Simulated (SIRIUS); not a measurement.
**A series of single points on TiS$_{2}$**

System: TiS$_{2}$ (3 atoms in the cell).
Method: Kohn-Sham DFT of a periodic cell, PBEsol, dojo-sr-pbesol-0.4.1-standard, no spin polarisation (SIRIUS 7.12.0).

The 7 runs differ only in the geometry, by an even scaling of the cell at fixed fractional positions. The structure derives from an entry of the Crystallography Open Database.

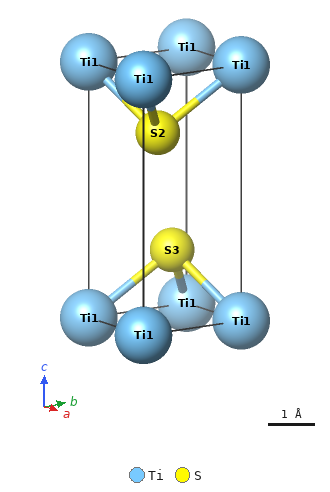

Figure 1. The structure of run 4 (ball-and-stick view of the cell of the calculation, seen slightly off an axis; atoms are numbered from 1 in the order of the input). An atom can appear more than once, as a periodic image.

### Input of run 4
```
{
  "control": {
    "processing_unit": "cpu",
    "verbosity": 2,
    "num_bands_to_print": 20,
    "print_forces": true,
    "print_stress": true
  },
  "parameters": {
    "electronic_structure_method": "pseudopotential",
    "xc_functionals": ["XC_GGA_X_PBE_SOL", "XC_GGA_C_PBE_SOL"],
    "gk_cutoff": 9.2,
    "pw_cutoff": 18.4,
    "ngridk": [9, 9, 5],
    "shiftk": [0, 0, 0],
    "smearing": "fermi_dirac",
    "smearing_width": 0.0018374661,
    "num_bands": 20,
    "num_mag_dims": 0,
    "num_dft_iter": 100,
    "energy_tol": 1e-08,
    "density_tol": 1e-06
  },
  "iterative_solver": {
    "type": "davidson",
    "min_tolerance": 1e-10
  },
  "mixer": {
    "type": "anderson",
    "beta": 0.7,
    "max_history": 8
  },
  "settings": {
    "tol_ne": 1e-10,
    "pseudo_grid_cutoff": 6.5
  },
  "unit_cell": {
    "lattice_vectors": [
      [1.0, 0.0, 0.0],
      [-0.5, 0.866025403781, 0.0],
      [0.0, 0.0, 1.669109026964]
    ],
    "lattice_vectors_scale": 6.4477455372,
    "atom_coordinate_units": "lattice",
    "atom_types": ["Ti", "S"],
    "atom_files": {
      "Ti": "Ti.json",
      "S": "S.json"
    },
    "atoms": {
      "Ti": [
        [0.0, 0.0, 0.0]
      ],
      "S": [
        [0.6666666667, 0.3333333333, 0.75],
        [0.3333333333, 0.6666666667, 0.25]
      ]
    }
  }
}
```

Command:
```bash
upf_to_json Ti.upf
upf_to_json S.upf
OMP_NUM_THREADS=4 sirius.scf --input=sirius.json --output=out.json --task=0
```

Lattice vectors (Å) and fractional positions of run 4:
```
   3.412000    0.000000    0.000000
  -1.706000    2.954879    0.000000
   0.000000    0.000000    5.695000
Ti  0.000000  0.000000  0.000000
S   0.666667  0.333333  0.750000
S   0.333333  0.666667  0.250000
```

Run 6 has the same physical settings and fractional positions; its lattice vectors (Å) are:
```
   3.456900    0.000000    0.000000
  -1.728450    2.993763    0.000000
   0.000000    0.000000    5.769943
```

### Results, with one run withheld

```tsv
run	volume per atom (Å³)	free energy per atom, from the lowest run given (meV)	pressure (GPa)
1	17.991	3.71	2.73
2	18.374	0.00	0.41
3	18.756	1.56	−1.69
4	19.139	7.89	−3.58
5	19.522	18.50	−5.28
6	19.905	?	?
7	20.287	50.94	−8.20
```

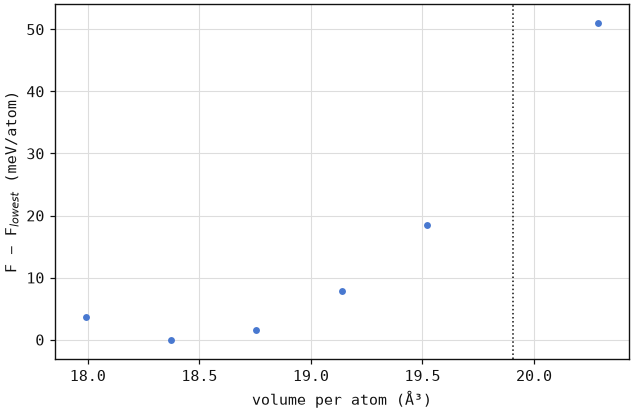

Figure 2. Free energy per atom of the runs given; the dotted line marks run 6.

What should run 6 give?

A cubic polynomial in V^(−2/3) (the Birch–Murnaghan form), fitted to the 6 runs given, misses them by at most 0.01 meV per atom. With x = V^(−2/3) − 0.14051 Å⁻², it reads F = 4.8231 − 3596.8 x + 6.5828e+05 x² − 18735 x³ (meV per atom). At run 6 it gives 33.00 meV per atom, and the run itself gives 32.98. The slope of the fit gives a pressure −dF/dV of −6.82 GPa there, and the run prints −6.82 GPa. The fit has its minimum at 18.446 Å³ per atom, where V d²F/dV² gives 104 GPa. Cell shape and fractional positions are held, so this is the stiffness under even scaling; the relaxed bulk modulus wasn't computed and can be far lower in a crystal of layers, chains or molecules like this one.

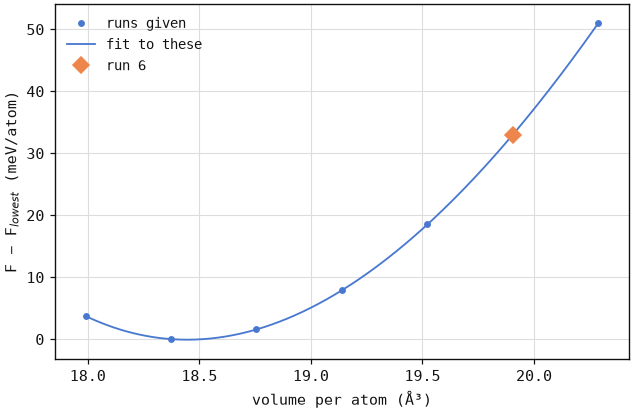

Figure 3. The fit and the withheld run.

### Some lines of the output (run 6)
```
[...]
[find] Efermi                         :       0.26519870
[find] Total energy                   :     -81.48010457 (Ha),    -162.96020915 (Ry)
[find] Free energy (E-TS)             :     -81.48030162 (Ha),    -162.96060323 (Ry)
[find] Efermi                         :       0.26523716
[find] Total energy                   :     -81.48010473 (Ha),    -162.96020946 (Ry)
[find] Free energy (E-TS)             :     -81.48030166 (Ha),    -162.96060332 (Ry)
[find] Efermi                         :       0.26523638
[find] Total energy                   :     -81.48010478 (Ha),    -162.96020956 (Ry)
[find] Free energy (E-TS)             :     -81.48030169 (Ha),    -162.96060338 (Ry)
[find] Efermi                         :       0.26523598
[find] Total energy                   :     -81.48010480 (Ha),    -162.96020960 (Ry)
[find] Efermi                         :       0.26523732
[find] Free energy (E-TS)             :     -81.48030169 (Ha),    -162.96060339 (Ry)
[find] Efermi                         :       0.26523727
```

Timing: 7 timed runs behind this (PBEsol single point; inputs of 3 atoms) took 43 to 61 s of wall time each (median 48 s), on 4 threads of Intel Xeon Platinum 8488C (Sapphire Rapids). The hosts were shared, so the times are rough.
